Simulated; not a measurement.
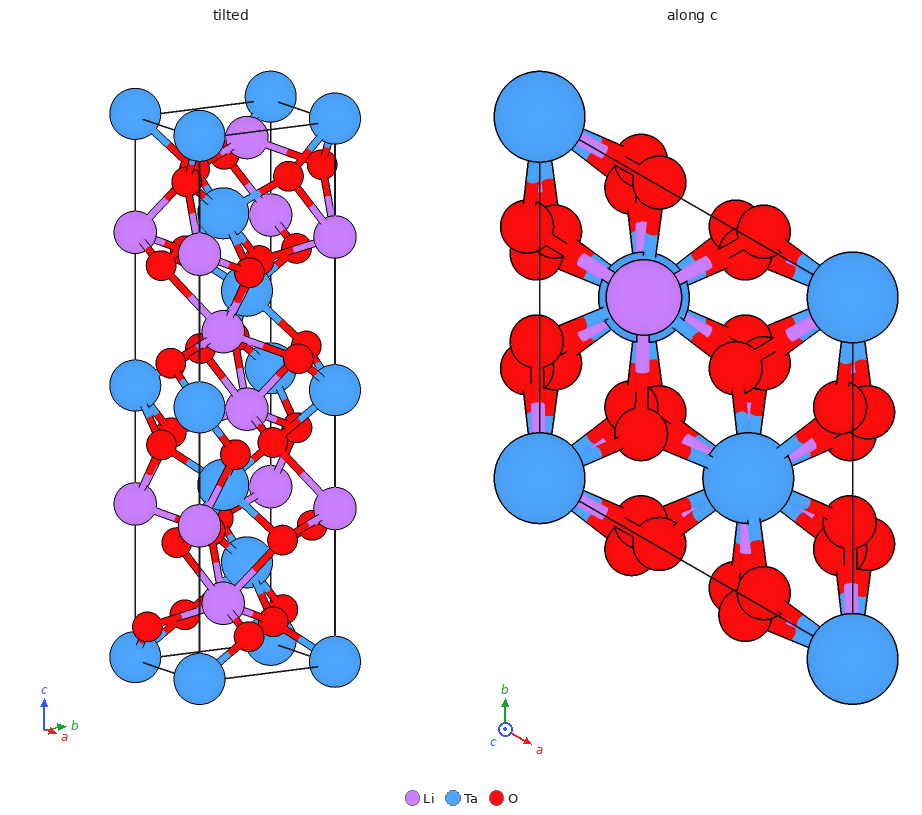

A ball-and-stick rendering, viewed slightly off an axis and along the c axis. Thin lines show the conventional unit cell, with boundary atoms drawn in all their periodic places. Cell: a = 5.19 Å, b = 5.19 Å, c = 13.92 Å, α = 90.00°, β = 90.00°, γ = 120.00°.

The cell started as a structure as deposited in the Crystallography Open Database. Earlier steps of the study may have refined or changed the cell and positions. The program was used for an electronic-structure calculation on it.

### Give a description of the structure.

It has the composition LiTaO$_{3}$. The structure has R3c (No. 161) symmetry and a rhombohedral (trigonal R) lattice. In the cell are 6 Li, 6 Ta, 18 O, which makes 6 formula units. The Li atoms are each bonded to six O at about 2.1 to 2.3 Å. Each Ta has six O in a distorted octahedral arrangement at about 1.9 to 2.1 Å. The O atoms are each bonded to two Li and two Ta (about 2.1 to 2.3 Å to Li, 1.9 to 2.1 Å to Ta). The bonds build a three-dimensional framework.

Calculation details: unnamed code, DFT PBE, scalar-relativistic, plane waves, PAW; plane-wave cutoff 420 eV, k-points about 0.24 Å⁻¹ apart, Gaussian smearing of 0.02 eV, no spin polarisation.

### Is it conducting or gapped at this level?

An insulator at this level, with a gap of 3.80 eV, indirect.

### State the Bader charges by element.

Li +0.90 e; Ta +2.92 e; O -1.27 e.

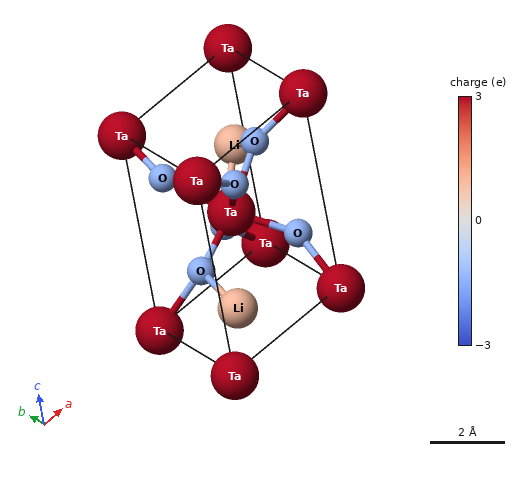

The atoms coloured by those charges. The run's cell of 10 atoms is drawn in a reduced setting, so axes and origin can differ from the first picture.

### Does this geometry sit at a stationary point of the energy?

Yes. The largest force is 0.01 eV/Å. The pressure is 0.0 GPa, close to zero.

Run time: the PBE single point behind this (10 atoms in its input) took 3.7 min of wall time on one thread of Intel Xeon Platinum 8259CL (Skylake/Cascade Lake), with a peak memory of 0.68 GiB. The command was `dft run input.yaml --threads 1 --pin off --max-ram 2560MiB --backend cpu --events-out ev --progress --plain --runs-dir out`. The host was shared, so the time is rough. The program was a development build.
